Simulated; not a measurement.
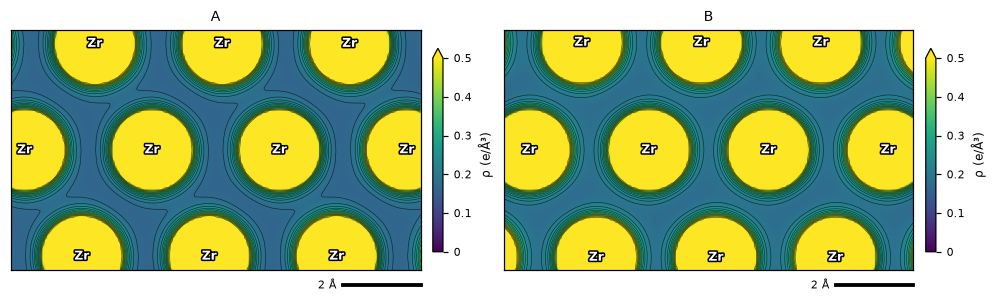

Zr. The valence electron density of two cells that differ in size and shape, on the (101̄) plane of each (indices in the axes of the calculation cell), at one length scale and on one colour scale: A has 23.4 Å³ an atom and B 21.6.

Computed with an electronic-structure code, DFT PBE, scalar-relativistic, plane waves, PAW.

The density is the valence pseudo-density of a PAW calculation; it isn't the true density close to the nuclei.

The larger cell:

```xyz
1
Lattice="-1.5527 1.5527 2.4312 1.5527 -1.5527 2.4312 1.5527 1.5527 -2.4312" Properties=species:S:1:pos:R:3 pbc="T T T"
Zr    0.0000    0.0000    0.0000
```

The smaller cell: a = 3.075 Å, b = 3.075 Å, c = 3.075 Å, α = 116.05°, β = 116.05°, γ = 97.00°.

What does the compression do to the bonding and the properties?

Answer. From the larger cell to the smaller, the shortest Zr–Zr contact goes from 3.11 to 3.08 Å, and the density at its midpoint from 0.18 to 0.19 e/Å³; the pressure goes from −1.1 to 7 GPa.

Cost: of two timed runs behind this (PBE single point), the shorter needed 9 s of wall time and the longer 9.6 s, on one thread of Arm Neoverse V2. The hosts were shared, so the times are rough. The program was a development build.
